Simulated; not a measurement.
# SiO2: a test of stability by relaxation, part 2 of 2

Aim: for SiO2, break the symmetry and see whether a relaxation comes back.

DFT r2SCAN, scalar-relativistic, plane waves, PAW. Earlier steps stand in the parts before.

### 5 Relaxing from there

File input.yaml:

```yaml
crystal:
  lattice:
    - [4.9207353061, 0.0, 0.0]
    - [-2.460367653, 4.2614817804, 0.0]
    - [0.0, 0.0, 5.4146762648]
  atoms:
    - { symbol: Si, position: [0.4701742561, 0.0024633891, 0.664277141] }
    - { symbol: Si, position: [0.0013158132, 0.471321832, 0.3309438076] }
    - { symbol: Si, position: [0.5324573703, 0.5336049462, -0.0023895257] }
    - { symbol: O, position: [0.2704992265, 0.4156740784, 0.213156727] }
    - { symbol: O, position: [0.5881051239, 0.8584361131, 0.8798233936] }
    - { symbol: O, position: [0.1453430892, 0.7332799758, 0.5464900603] }
    - { symbol: O, position: [0.4145265025, 0.2716468024, 0.7820642216] }
    - { symbol: O, position: [0.8454462182, 0.5670821978, 0.1369032864] }
    - { symbol: O, position: [0.7321323999, 0.1464906651, 0.4487308883] }
basis:
  ecutwfc: 500
kpoints:
  mp_grid: { grid: [6, 6, 4] }
hamiltonian:
  xc: r2scan
scf:
  occupations: { method: gaussian, width: 0.05 }
output:
  forces: true
  stress: true
  eigenvalues: true
relax:
  adjacent_minimum: "off"
  f_tol: 0.01
  max_steps: 80
  cell: { stress_tol: 0.1 }
```

On the command line:

```bash
$ dft run input.yaml --threads 2 --pin off --max-ram 5120MiB --backend cpu --events-out ev --progress --plain --runs-dir out
```

Output:

```text
Warning: RAYON_NUM_THREADS=2 ignored (pool sized by the plan → 2); use --threads N
Engine: dft, x86_64-unknown-linux-gnu
Pseudopotentials: kind: paw
Pseudopotential: Si, paw, valence charge 4, recommended cutoff 500 eV (meta_gga), Si.paw
Pseudopotential: O, paw, valence charge 6, recommended cutoff 500 eV (meta_gga), O.paw
Functional definition: r2SCAN
  parameter k0 = 0.174
  parameter k1 = 0.065
  parameter a1 = 4.9479
  exchange = r2scan_x(k0 = k0, k1 = k1, a1 = a1)
  correlation = r2scan_c
Crystal: 9 atoms, lattice volume = 113.544 Å³
Basis set: ecut = 500 eV, 2869 PW (Γ), exchange–correlation on 144×144×160 points (64 copies of the dense FFT grid, shifted against one another)
Bands: 33, of which v1, the nominal top of the filled ones, is band 24 counted from 1 (23 counted from 0)
Symmetry: 1 space group operations
Space group: P1 (ITA 1), of the structure as read, at distance tolerance 4.8e-5 Å
k-points: 76 of 144 (time reversal used)
Non-local potential: Si, projectors of the file, l = 0: 2, l = 1: 2, l = 2: 2
Non-local potential: O, projectors of the file, l = 0: 2, l = 1: 2, l = 2: 1
PAW form: soft (Blöchl's): semilocal exchange-correlation on the pseudo side does not see the compensation charge
PAW frozen core: Si, regenerated for the run's functional (the file was generated under x = pbe(κ = 0.804, μ = 0.2195149727645171), c = pbe(β = 0.06672455060314922))
PAW frozen core: O, regenerated for the run's functional (the file was generated under x = pbe(κ = 0.804, μ = 0.2195149727645171), c = pbe(β = 0.06672455060314922))
PAW one-centre angular grid: Si, 302 points (default); XC on 160 Gauss nodes
PAW one-centre angular grid: O, 302 points (default); XC on 160 Gauss nodes
Initial density: superposition of atomic densities (neutral atoms: chi_scale 0, normalization atom), corrected by the library's trained network
Initial wavefunctions: pseudopotential atomic-orbital guess
Functional: x = r2scan, c = r2scan; τ floored in thin density (d = 2e-4 eV/Å³)
SCF iter   1: F=—  HF=-5339.738989 eV  |F-HF|=—  |Δ(HF+E_count)|=         —  Δρ=6.94e-3  dr2=5.47e-2  dr2_τ=8.17e-1  ethr=1.77e-3  ⟨swp⟩=7.0  Hψ=13843  notcnv=0  defer=62
preconditioner: auto → Resta (q_TF=auto, 2.364 Å⁻¹)  ε∞=2.8  [insulator: Δε(μ)=6.616 eV  Ē_g=18.235 eV  σ=0.050 eV  W_gap=1.00  n_scr=22 (ndim 8)  ℏωp=24.1 eV  f_vac=0.117  D(μ)=0.00/eV (n_scr^D=0)  ε∞_Penn≈2.8]
SCF iter   2: F=—  HF=-5339.996451 eV  |F-HF|=—  |Δ(HF+E_count)|=   2.57e-1  Δρ=4.70e-3  dr2=1.78e-2  dr2_τ=1.18e-3  ethr=1.14e-4  ⟨swp⟩=3.0  Hψ=5924  notcnv=0  defer=175
SCF iter   3: F=—  HF=-5339.993540 eV  |F-HF|=—  |Δ(HF+E_count)|=   2.91e-3  Δρ=5.49e-4  dr2=1.72e-4  dr2_τ=1.49e-4  ethr=3.72e-5  ⟨swp⟩=2.0  Hψ=4210  notcnv=0  defer=175
SCF iter   4: F=—  HF=-5339.993633 eV  |F-HF|=—  |Δ(HF+E_count)|=   9.28e-5  Δρ=2.23e-4  dr2=2.82e-5  dr2_τ=3.06e-6  ethr=3.58e-7  ⟨swp⟩=2.0  Hψ=4157  notcnv=0  defer=175
SCF iter   5: F=—  HF=-5339.993641 eV  |F-HF|=—  |Δ(HF+E_count)|=   8.67e-6  Δρ=1.19e-4  dr2=1.17e-5  dr2_τ=1.46e-6  ethr=5.87e-8  ⟨swp⟩=2.0  Hψ=4068  notcnv=0  defer=175
SCF iter   6: F=—  HF=-5339.993640 eV  |F-HF|=—  |Δ(HF+E_count)|=   1.36e-6  Δρ=4.66e-5  dr2=2.28e-6  dr2_τ=6.23e-8  ethr=2.44e-8  ⟨swp⟩=2.1  Hψ=3547  notcnv=0  defer=175
SCF iter   7: F=-5339.993640 eV  HF=-5339.993640 eV  |F-HF|=2.45e-8  |Δ(HF+E_count)|=   5.76e-9  Δρ=8.92e-6  dr2=8.33e-8  dr2_τ=7.94e-9  ethr=2.08e-10  ⟨swp⟩=10.9  Hψ=13476  notcnv=0
SCF 1 converged in 7 iterations: F = -5339.993640 eV  dr2 = 8.33e-8
relax step   1: F+E_penalty+E_count = -5339.99364006 eV  Δ(F+E_penalty+E_count) = +0.000e0 eV  max|allowed force component| = 4.199e0 eV/Å  Δτ_max = 0.0000 Å  P = +2.763 GPa  Ω = 113.544 Å³  (7 SCF iters, dr2 threshold 1.00e-7 eV, accepted)
Crystal: 9 atoms, lattice volume = 114.124 Å³
Basis set: ecut = 500 eV, 2881 PW (Γ), exchange–correlation on 144×144×160 points (64 copies of the dense FFT grid, shifted against one another)
Initial density: handed on by an earlier stage of this run
Initial wavefunctions: those handed on with the density
iter 1 solved again at ethr=5.90e-5 eV; its pass at ethr=3.10e-3 eV (dr2=2.83e-2 eV) is discarded
SCF iter   1: F=—  HF=-5340.179762 eV  |F-HF|=—  |Δ(HF+E_count)|=         —  Δρ=4.92e-3  dr2=2.88e-2  dr2_τ=9.67e-2  ethr=5.90e-5  ⟨swp⟩=2.2  Hψ=13002  notcnv=0
preconditioner: auto → Resta (q_TF=auto, 2.362 Å⁻¹)  ε∞=2.8  [insulator: Δε(μ)=6.558 eV  Ē_g=18.112 eV  σ=0.050 eV  W_gap=1.00  n_scr=22 (ndim 8)  ℏωp=24.1 eV  f_vac=0.121  D(μ)=0.00/eV (n_scr^D=0)  ε∞_Penn≈2.8]
SCF iter   2: F=—  HF=-5340.173899 eV  |F-HF|=—  |Δ(HF+E_count)|=   5.86e-3  Δρ=2.28e-3  dr2=5.55e-3  dr2_τ=2.20e-4  ethr=5.90e-5  ⟨swp⟩=2.8  Hψ=4593  notcnv=0
SCF iter   3: F=—  HF=-5340.172203 eV  |F-HF|=—  |Δ(HF+E_count)|=   1.70e-3  Δρ=4.74e-4  dr2=1.59e-4  dr2_τ=4.09e-5  ethr=1.16e-5  ⟨swp⟩=2.1  Hψ=3856  notcnv=0
SCF iter   4: F=—  HF=-5340.172215 eV  |F-HF|=—  |Δ(HF+E_count)|=   1.19e-5  Δρ=1.81e-4  dr2=2.21e-5  dr2_τ=2.69e-6  ethr=3.32e-7  ⟨swp⟩=2.0  Hψ=4226  notcnv=0
SCF iter   5: F=—  HF=-5340.172224 eV  |F-HF|=—  |Δ(HF+E_count)|=   8.62e-6  Δρ=4.72e-5  dr2=2.25e-6  dr2_τ=3.08e-7  ethr=4.61e-8  ⟨swp⟩=2.1  Hψ=3777  notcnv=0
SCF iter   6: F=-5340.172224 eV  HF=-5340.172224 eV  |F-HF|=2.49e-8  |Δ(HF+E_count)|=   3.33e-7  Δρ=1.46e-5  dr2=2.09e-7  dr2_τ=2.20e-8  ethr=1.87e-9  ⟨swp⟩=9.4  Hψ=13207  notcnv=0
SCF 2 converged in 6 iterations: F = -5340.172224 eV  dr2 = 2.09e-7
relax step   2: F+E_penalty+E_count = -5340.17222440 eV  Δ(F+E_penalty+E_count) = -1.786e-1 eV  max|allowed force component| = 2.357e0 eV/Å  Δτ_max = 0.0355 Å  P = +1.311 GPa  Ω = 114.124 Å³  energy of the carried Pulay correction = -2.313e-4 eV  (6 SCF iters, dr2 threshold 9.00e-7 eV, accepted)
Crystal: 9 atoms, lattice volume = 114.109 Å³
Basis set: ecut = 500 eV, 2875 PW (Γ), exchange–correlation on 144×144×160 points (64 copies of the dense FFT grid, shifted against one another)
iter 1 solved again at ethr=1.47e-4 eV; its pass at ethr=3.10e-3 eV (dr2=7.08e-2 eV) is discarded
SCF iter   1: F=—  HF=-5340.345669 eV  |F-HF|=—  |Δ(HF+E_count)|=         —  Δρ=7.74e-3  dr2=7.26e-2  dr2_τ=4.48e-1  ethr=1.47e-4  ⟨swp⟩=2.3  Hψ=13190  notcnv=0
preconditioner: auto → Resta (q_TF=auto, 2.362 Å⁻¹)  ε∞=2.8  [insulator: Δε(μ)=6.560 eV  Ē_g=18.093 eV  σ=0.050 eV  W_gap=1.00  n_scr=22 (ndim 8)  ℏωp=24.1 eV  f_vac=0.115  D(μ)=0.00/eV (n_scr^D=0)  ε∞_Penn≈2.8]
SCF iter   2: F=—  HF=-5340.294386 eV  |F-HF|=—  |Δ(HF+E_count)|=   5.13e-2  Δρ=3.68e-3  dr2=1.52e-2  dr2_τ=5.30e-4  ethr=1.47e-4  ⟨swp⟩=3.4  Hψ=5098  notcnv=0  defer=1
SCF iter   3: F=—  HF=-5340.289114 eV  |F-HF|=—  |Δ(HF+E_count)|=   5.27e-3  Δρ=7.92e-4  dr2=4.99e-4  dr2_τ=7.42e-5  ethr=3.16e-5  ⟨swp⟩=2.2  Hψ=4639  notcnv=0  defer=1
SCF iter   4: F=—  HF=-5340.289126 eV  |F-HF|=—  |Δ(HF+E_count)|=   1.14e-5  Δρ=3.20e-4  dr2=8.07e-5  dr2_τ=1.10e-5  ethr=1.04e-6  ⟨swp⟩=2.0  Hψ=4114  notcnv=0  defer=1
SCF iter   5: F=—  HF=-5340.289142 eV  |F-HF|=—  |Δ(HF+E_count)|=   1.65e-5  Δρ=6.91e-5  dr2=6.72e-6  dr2_τ=8.20e-7  ethr=1.68e-7  ⟨swp⟩=2.2  Hψ=3978  notcnv=0  defer=1
SCF iter   6: F=-5340.289144 eV  HF=-5340.289144 eV  |F-HF|=2.13e-9  |Δ(HF+E_count)|=   2.15e-6  Δρ=2.96e-5  dr2=7.86e-7  dr2_τ=8.90e-8  ethr=1.87e-9  ⟨swp⟩=9.3  Hψ=13830  notcnv=0
SCF 3 converged in 6 iterations: F = -5340.289144 eV  dr2 = 7.86e-7
relax step   3: F+E_penalty+E_count = -5340.28914421 eV  Δ(F+E_penalty+E_count) = -1.169e-1 eV  max|allowed force component| = 3.643e-2 eV/Å  Δτ_max = 0.0908 Å  P = +0.045 GPa  Ω = 114.109 Å³  energy of the carried Pulay correction = -2.253e-4 eV  (6 SCF iters, dr2 threshold 9.00e-7 eV, accepted)
Crystal: 9 atoms, lattice volume = 113.835 Å³
iter 1 solved again at ethr=5.20e-6 eV; its pass at ethr=3.10e-3 eV (dr2=2.49e-3 eV) is discarded
SCF iter   1: F=—  HF=-5340.290635 eV  |F-HF|=—  |Δ(HF+E_count)|=         —  Δρ=1.95e-3  dr2=2.93e-3  dr2_τ=5.19e-2  ethr=5.20e-6  ⟨swp⟩=2.7  Hψ=12333  notcnv=0
preconditioner: auto → Resta (q_TF=auto, 2.363 Å⁻¹)  ε∞=2.8  [insulator: Δε(μ)=6.594 eV  Ē_g=18.117 eV  σ=0.050 eV  W_gap=1.00  n_scr=22 (ndim 8)  ℏωp=24.1 eV  f_vac=0.112  D(μ)=0.00/eV (n_scr^D=0)  ε∞_Penn≈2.8]
SCF iter   2: F=—  HF=-5340.290189 eV  |F-HF|=—  |Δ(HF+E_count)|=   4.47e-4  Δρ=1.17e-3  dr2=1.07e-3  dr2_τ=5.14e-5  ethr=5.20e-6  ⟨swp⟩=2.0  Hψ=5001  notcnv=0
SCF iter   3: F=—  HF=-5340.289944 eV  |F-HF|=—  |Δ(HF+E_count)|=   2.45e-4  Δρ=3.76e-4  dr2=9.09e-5  dr2_τ=1.83e-5  ethr=2.23e-6  ⟨swp⟩=2.0  Hψ=3875  notcnv=0
SCF iter   4: F=—  HF=-5340.289949 eV  |F-HF|=—  |Δ(HF+E_count)|=   5.21e-6  Δρ=1.55e-4  dr2=1.26e-5  dr2_τ=1.31e-6  ethr=1.89e-7  ⟨swp⟩=2.3  Hψ=4002  notcnv=0
SCF iter   5: F=—  HF=-5340.289955 eV  |F-HF|=—  |Δ(HF+E_count)|=   6.23e-6  Δρ=7.60e-5  dr2=5.52e-6  dr2_τ=6.54e-7  ethr=2.62e-8  ⟨swp⟩=2.0  Hψ=4270  notcnv=0
SCF iter   6: F=—  HF=-5340.289955 eV  |F-HF|=—  |Δ(HF+E_count)|=   4.75e-7  Δρ=2.33e-5  dr2=5.18e-7  dr2_τ=1.37e-8  ethr=1.15e-8  ⟨swp⟩=2.1  Hψ=3479  notcnv=0
SCF iter   7: F=-5340.289955 eV  HF=-5340.289955 eV  |F-HF|=1.14e-8  |Δ(HF+E_count)|=   1.94e-7  Δρ=5.12e-6  dr2=2.42e-8  dr2_τ=2.48e-9  ethr=1.73e-10  ⟨swp⟩=4.4  Hψ=11436  notcnv=0
SCF 4 converged in 7 iterations: F = -5340.289955 eV  dr2 = 2.42e-8
relax step   4: F+E_penalty+E_count = -5340.28995461 eV  Δ(F+E_penalty+E_count) = -8.104e-4 eV  max|allowed force component| = 5.365e-3 eV/Å  Δτ_max = 0.0208 Å  P = -0.053 GPa  Ω = 113.835 Å³  energy of the carried Pulay correction = -1.162e-4 eV  (7 SCF iters, dr2 threshold 8.29e-8 eV, accepted)
Initial wavefunctions: pseudopotential atomic-orbital guess (no wavefunctions were taken with the density)
iter 1 solved again at ethr=1.46e-7 eV; its pass at ethr=3.10e-3 eV (dr2=7.03e-5 eV) is discarded
SCF iter   1: F=—  HF=-5340.290022 eV  |F-HF|=—  |Δ(HF+E_count)|=         —  Δρ=4.77e-5  dr2=7.89e-8  dr2_τ=2.41e-8  ethr=1.46e-7  ⟨swp⟩=3.6  Hψ=20981  notcnv=0
preconditioner: auto → Resta (q_TF=auto, 2.363 Å⁻¹)  ε∞=2.8  [insulator: Δε(μ)=6.591 eV  Ē_g=18.113 eV  σ=0.050 eV  W_gap=1.00  n_scr=22 (ndim 8)  ℏωp=24.1 eV  f_vac=0.113  D(μ)=0.00/eV (n_scr^D=0)  ε∞_Penn≈2.8]
SCF iter   2: F=—  HF=-5340.290052 eV  |F-HF|=—  |Δ(HF+E_count)|=   3.00e-5  Δρ=2.39e-5  dr2=1.75e-8  dr2_τ=3.90e-7  ethr=1.64e-10  ⟨swp⟩=3.0  Hψ=4906  notcnv=0
SCF iter   3: F=—  HF=-5340.290054 eV  |F-HF|=—  |Δ(HF+E_count)|=   1.58e-6  Δρ=6.17e-6  dr2=2.58e-9  dr2_τ=2.51e-8  ethr=3.65e-11  ⟨swp⟩=2.0  Hψ=4150  notcnv=0
SCF iter   4: F=-5340.290054 eV  HF=-5340.290054 eV  |F-HF|=2.07e-10  |Δ(HF+E_count)|=   1.09e-7  Δρ=4.34e-7  dr2=1.59e-10  dr2_τ=6.00e-11  ethr=1.00e-12  ⟨swp⟩=5.1  Hψ=11558  notcnv=0
SCF 5 converged in 4 iterations: F = -5340.290054 eV  dr2 = 1.59e-10
relax step   5: F+E_penalty+E_count = -5340.29005379 eV  Δ(F+E_penalty+E_count) = -9.918e-5 eV  max|allowed force component| = 5.342e-3 eV/Å  Δτ_max = 0.0000 Å  P = -0.055 GPa  Ω = 113.835 Å³  stress off target by 9.27e-2 GPa  SCF on the basis re-selected at this cell (its energy is not comparable with the rows above)  (4 SCF iters)
basis re-selected at this cell: Δ(F+E_penalty+E_count) = -9.918e-5 eV, ΔP = -0.002 GPa vs the last step (what re-selecting the basis moved, of the pressure what is left beyond the Pulay correction that the steps carried, after the strain that the cell walked since its last selection, with what the two solves' SCF thresholds leave and, on support functions, any second-order correction that the steps lacked; it is no measure of the basis error at this ecutwfc). This SCF's stress stands 9.27e-2 GPa from its target on what of the cell is left free (relax.cell.stress_tol is 1.00e-1 GPa) and its largest allowed force component is 5.34e-3 eV/Å (relax.f_tol is 1.00e-2 eV/Å): within both
SCF converged after 4 iterations
Free energy (F): -5340.290054 eV
Harris-Foulkes:  -5340.290054 eV  (|F-HF|=2.07e-10)
Internal energy: -5340.290054 eV  (E = F + TS)
E sigma→0 (E₀):  -5340.290054 eV
Fermi energy:    5.316928 eV
--- Per-component energies (eV) ---
  E_band       = -242.966526
  E_kinetic    = 1215.374008
  E_local      = -2960.094360  (includes V_loc(G=0)·N_el)
  E_nonlocal   = 353.912711
  E_hartree    = 1065.562007
  E_xc         = -600.409224
  E_vxc        = -794.654574  (∫ρ·V_xc dr)
  E_paw        = -2525.591473  (= ΣΔE_a)
  E_vpaw       = -238.536278  (= ΣTr[D̂ρ^β])
  E_aug_tail   = 0.006452  (compensation charges beyond the density's cutoff)
  E_vtau       = 49.901258  (kinetic-family band-sum trace: ∫τ·v_τ [+ j·A + Jᵃ·Aᵃ] dr)
  E_ewald      = -1888.629231
  E_core_change = -0.420944  (= ΣΔE_core)
  E_smearing   = -0.000000  (= −TS)
  E_closure    = 0.000000  (closes the sum)
  Σ components = -5340.290054   (vs F -5340.290054, Δ=0.00e0)
--- Forces (eV/Å), atoms counted from 1 ---
  atom   1  Si    -0.00037492    -0.00081626    -0.00071952
  atom   2  Si     0.00091739    -0.00046727    -0.00036032
  atom   3  Si     0.00130723    -0.00029131     0.00046212
  atom   4  O      0.00142142    -0.00415394     0.00098115
  atom   5  O      0.00326177     0.00334888    -0.00074613
  atom   6  O     -0.00534192     0.00208516     0.00002233
  atom   7  O     -0.00485407    -0.00166912     0.00128095
  atom   8  O      0.00100546     0.00466100    -0.00088852
  atom   9  O      0.00265797    -0.00269059    -0.00002672
  max |Σ_I F_I| component: 6.55e-6 eV/Å
--- Stress (GPa, compression-positive) ---
       -0.089669      -0.010789       0.000068
       -0.010789      -0.054110      -0.000064
        0.000068      -0.000047      -0.020864
  P = ⅓ Tr σ = -0.0549 GPa (-0.549 kbar)
--- Band table (eV; the first three rows and the last of 76) ---
  k-point 0: bands = ["-18.3436", "-16.8417", "-16.8409", "-16.2222", "-16.1947", "-16.1942", "-6.2719", "-6.2668", "-3.4446", "-3.4132", "-3.2440", "-3.2439", "-0.9461", "-0.9416", "-0.7161", "-0.4465", "0.5285", "0.5311", "0.5565", "1.0029", "1.0059", "1.3154", "1.7108", "1.7172", "8.6122", "12.0986", "12.1013", "12.6123", "12.6217", "13.9377", "14.5939", "15.2115", "15.6254"]
  k-point 1: bands = ["-18.2226", "-17.3838", "-16.4054", "-16.2213", "-16.2094", "-16.1781", "-7.0553", "-5.2359", "-3.6749", "-3.5321", "-3.4830", "-2.8619", "-1.0134", "-0.7146", "-0.6320", "-0.2576", "0.2536", "0.4113", "0.5173", "0.5218", "0.9380", "1.4702", "1.7981", "1.9231", "9.2214", "11.9451", "11.9900", "12.0540", "13.1208", "13.7382", "14.1803", "15.1200", "15.1779"]
  k-point 2: bands = ["-17.8817", "-17.8803", "-16.2351", "-16.2178", "-16.2177", "-16.1707", "-7.3497", "-4.2774", "-4.2772", "-3.6148", "-3.6098", "-2.6559", "-0.7236", "-0.7203", "-0.6436", "-0.0072", "-0.0030", "0.1852", "0.1884", "0.5013", "0.8038", "1.7917", "1.7993", "1.9308", "10.6139", "10.6139", "11.7721", "12.6517", "12.6544", "13.5269", "14.5656", "14.5733", "14.7439"]
  k-point 75: bands = ["-17.7915", "-17.3559", "-16.9153", "-16.3053", "-16.2356", "-16.2140", "-6.2632", "-5.2963", "-4.4180", "-3.3255", "-3.0517", "-2.9446", "-1.2070", "-1.1873", "-0.4307", "-0.1156", "-0.0861", "0.4482", "0.7347", "0.8803", "1.1306", "1.1728", "1.4167", "1.8308", "11.7978", "12.2232", "12.3552", "12.5568", "12.9449", "13.3627", "13.5875", "14.1258", "14.4109"]
--- Relaxed structure (4 steps of the walk, 4 accepted, 1 SCFs on fresh bases) ---
  F+E_penalty+E_count = -5340.29005379 eV   max|allowed force component| = 5.342e-3 eV/Å   (the final SCF, on the basis selected at the relaxed cell)
  cell:  # Å, volume = 113.8350 Å³
    - [4.92827808432151, 0.0013480972031340713, -0.0007330417752323997]
    - [-2.4629715556859884, 4.263108727095539, -0.0008128896253013461]
    - [-0.0008066241434562277, -0.001498569380275626, 5.417334362695133]
  atoms:
    - { symbol: Si, position: [0.46971432452625067, 0.00014799335522085454, 0.6666497496742323] }
    - { symbol: Si, position: [-0.00016225072168823493, 0.46906207926260274, 0.333314421368236] }
    - { symbol: Si, position: [0.5304664728982488, 0.5307743778075645, 3.9896307512932895e-5] }
    - { symbol: O, position: [0.26763422734714704, 0.4129147080412244, 0.21430890730829427] }
    - { symbol: O, position: [0.5866698940846268, 0.8555281953455082, 0.8820993073910933] }
    - { symbol: O, position: [0.14552324022027383, 0.7313930925292891, 0.548348330919555] }
    - { symbol: O, position: [0.41402007685484293, 0.2690898069355282, 0.7844841143039771] }
    - { symbol: O, position: [0.8543017520488296, 0.5864602499367049, 0.11895071001107321] }
    - { symbol: O, position: [0.7318322625414679, 0.1446294966863571, 0.45180456281602543] }
```

Run time: 2.6 min. Hardware: 2 threads of AMD EPYC 7R43 (Zen 3), shared host; peak memory 0.74 GiB.

The steps of the relaxation:

| step | E - E(step 1) (eV/cell) | largest force component (eV/Å) | pressure (GPa) | volume (Å³) |
| --- | --- | --- | --- | --- |
| 1 | 0.0000 | 4.1993 | 2.76 | 113.54 |
| 2 | -0.1786 | 2.3570 | 1.31 | 114.12 |
| 3 | -0.2955 | 0.0364 | 0.04 | 114.11 |
| 4 | -0.2963 | 0.0054 | -0.05 | 113.84 |
| 5 | -0.2964 | 0.0053 | -0.05 | 113.84 |

Step 1 is the start. Step 5 repeats the geometry before it on a plane-wave basis chosen anew for that cell, so its energy need not be comparable with the rows above.

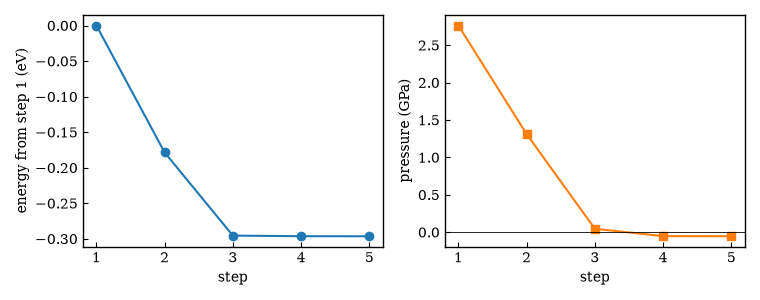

Energy and pressure along the relaxation.

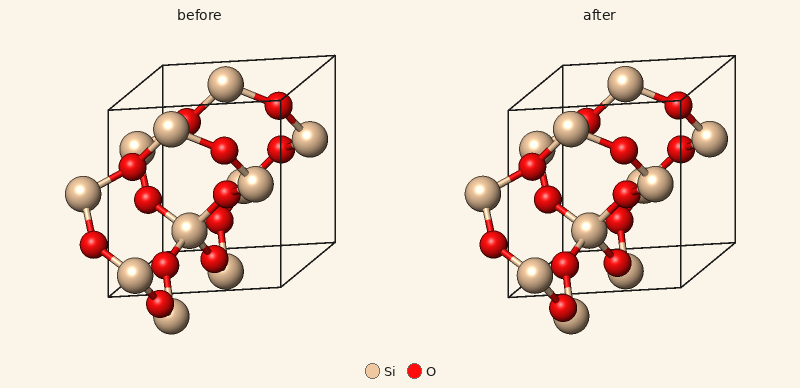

Before and after, at one scale.

|  | before | after | change |
| --- | --- | --- | --- |
| a (Å) | 4.921 | 4.928 | +0.2 % |
| b (Å) | 4.921 | 4.923 | +0.1 % |
| c (Å) | 5.415 | 5.417 | 0.0 % |
| α (°) | 90.00 | 90.02 | 0.0 % |
| β (°) | 90.00 | 90.02 | 0.0 % |
| volume (Å³/atom) | 12.62 | 12.65 | +0.3 % |
| shortest distance (Å) | 1.509 | 1.612 | +6.9 % |
| space group (0.01 Å) | P1 | C2 | changed |

### 6 Results

This closing draws on all 2 parts. Changes of volume or cell count from the first structure of part 1.

| quantity | value |
| --- | --- |
| cost of the disturbance | 32.9 meV/atom |
| end of the relaxation, from the reference | +0.0 meV/atom |
| final space group | P3_221 (tolerance 0.05 Å; reference P3_221) |
| volume change | +0.26 % |

What this shows: It comes back to the reference (within 1.5 meV/atom), so the structure resists this disturbance.
